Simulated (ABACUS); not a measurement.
# FeO: 7 runs along one coordinate

System: FeO (Fm-3m, 2 atoms in the cell).
Method: Kohn-Sham DFT of a periodic cell, PBE, PseudoDojo NC SR 0.4.1 PBE standard, spin-polarised (ABACUS 3.10.1).

The 7 runs differ only in the geometry, by an even scaling of the cell at fixed fractional positions. The structure derives from an entry of the Crystallography Open Database.

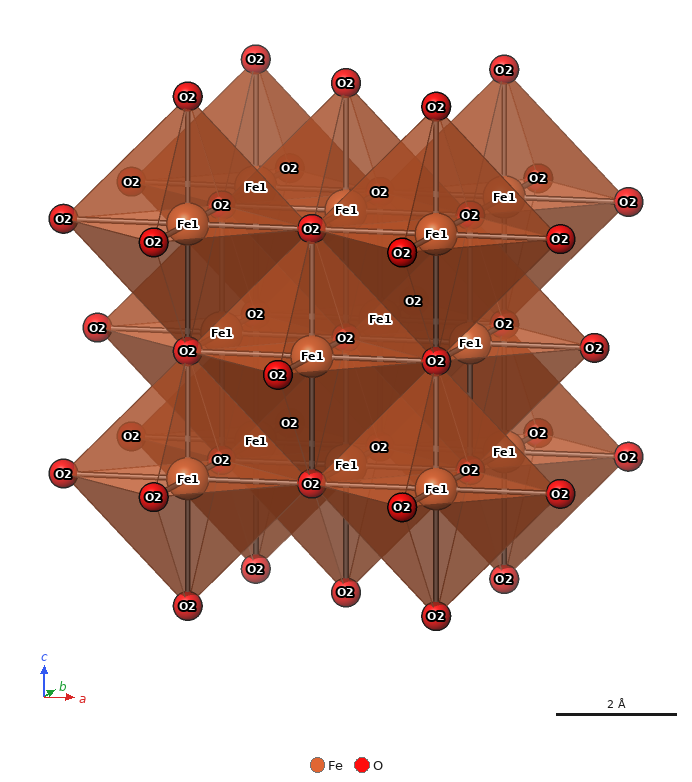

Figure 1. The structure of run 4 (polyhedral view of the cell 4 times as large as that of the calculation, set on its symmetry axes, seen slightly off an axis; polyhedra are completed across the faces of the cell; atoms are numbered from 1 in the order of the input).

### Input of run 4
```
INPUT_PARAMETERS
suffix              FeO
calculation         scf
basis_type          pw
pseudo_dir          ./
symmetry            1
dft_functional      pbe
ecutwfc             90
pseudo_rcut         10
nspin               2
nbands              17
ks_solver           dav
smearing_method     fd
smearing_sigma      0.00367493
scf_thr             1e-08
scf_nmax            100
mixing_type         broyden
mixing_beta         0.4
cal_force           1
cal_stress          1
kpar                4
```

### File STRU of run 4
```
ATOMIC_SPECIES
Fe 55.8450 Fe.upf
O 15.9990 O.upf

LATTICE_CONSTANT
1.8897261246

LATTICE_VECTORS
0.0000000000 2.1554000000 2.1554000000
2.1554000000 0.0000000000 2.1554000000
2.1554000000 2.1554000000 0.0000000000

ATOMIC_POSITIONS
Direct

Fe
0.0
1
0.0000000000 0.0000000000 0.0000000000 1 1 1 mag 3

O
0.0
1
0.5000000000 0.5000000000 0.5000000000 1 1 1 mag 0
```

### File KPT of run 4
```
K_POINTS
0
Gamma
11 11 11 0 0 0
```

Command:
```bash
OMP_NUM_THREADS=1 mpirun -np 4 abacus > log
```

Run 5 differs from it as follows:
```diff
-0.0000000000 2.1554000000 2.1554000000
-2.1554000000 0.0000000000 2.1554000000
-2.1554000000 2.1554000000 0.0000000000
+0.0000000000 2.1696745882 2.1696745882
+2.1696745882 0.0000000000 2.1696745882
+2.1696745882 2.1696745882 0.0000000000
```

### Results, with one run withheld

```csv
run,volume per atom (Å³),"free energy per atom, from the lowest run given (meV)",pressure (GPa)
1,9.413,19.61,11.94
2,9.613,7.59,7.14
3,9.813,1.26,2.85
4,10.013,0.00,−0.98
5,10.214,?,?
6,10.414,10.63,−7.49
7,10.614,21.64,−10.25
```

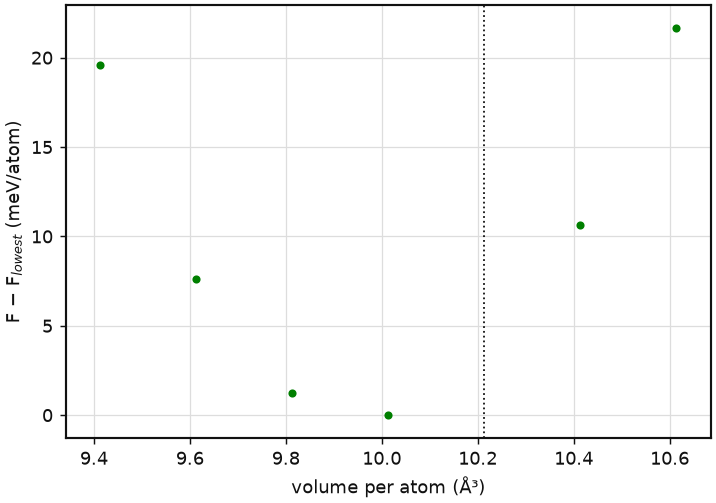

Figure 2. Free energy per atom of the runs given; the dotted line marks run 5.

Fit the runs given and predict run 5.

A cubic polynomial in V^(−2/3) (the Birch–Murnaghan form), fitted to the 6 runs given, misses them by at most 0.01 meV per atom. With x = V^(−2/3) − 0.21595 Å⁻², it reads F = −0.13882 + 8.0106 x + 2.7885e+05 x² + 3.2659e+05 x³ (meV per atom). At run 5 it gives 3.29 meV per atom, and the run itself gives 3.28. The slope of the fit gives a pressure −dF/dV of −4.32 GPa there, and the run prints −4.41 GPa. The two needn't agree exactly: the fit is approximate, and the printed stress carries an error of its own. The fit has its minimum at 9.966 Å³ per atom, where V d²F/dV² gives 186 GPa: the bulk modulus at this level, since symmetry fixes the shape and the positions.

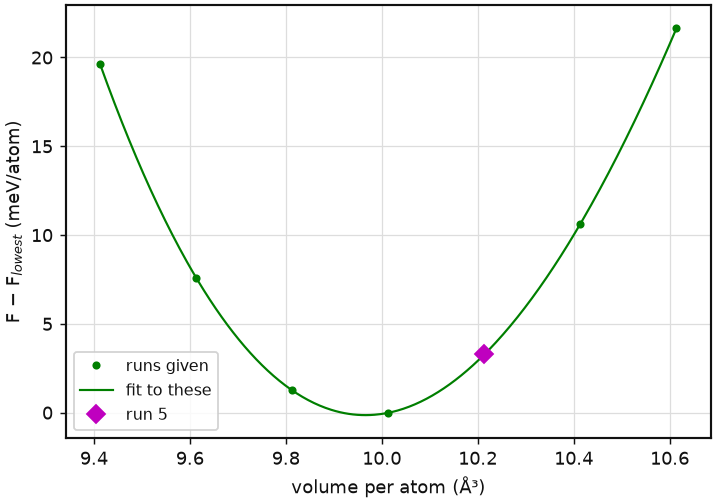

Figure 3. The fit and the withheld run.

### Some lines of the output (run 5)
```
[...]
 E_Fermi        1.0488509967         14.2703499080
 E_Fermi        1.0400514400         14.1506257970
 E_Fermi        1.0595410025         14.4157948991
 E_Fermi        1.0541962740         14.3430761366
 E_Fermi        1.0536660844         14.3358625366
 E_Fermi        1.0544781369         14.3469110784
 E_Fermi        1.0549979242         14.3539831473
 E_Fermi        1.0549306678         14.3530680771
 E_KS(sigma->0) -283.7283016517      -3860.3215863254
 E_Fermi        1.0548877402         14.3524840170
 final etot is -3860.3275038 eV
 EFERMI = 14.352484017 eV
 TOTAL-PRESSURE: -44.113282 KBAR
 !FINAL_ETOT_IS -3860.3275037967518983 eV
```

Wall-clock times with 2 atoms in the input: PBE single point, 8 s on 4 MPI ranks of AMD EPYC 9R45 (Zen 5); PBE equation of state (6 runs), 19 to 26 s each on 4 MPI ranks of Intel Xeon Platinum 8488C (Sapphire Rapids). The times give a sense of scale, and aren't a controlled comparison. The hosts were shared with other jobs, which can slow a run.
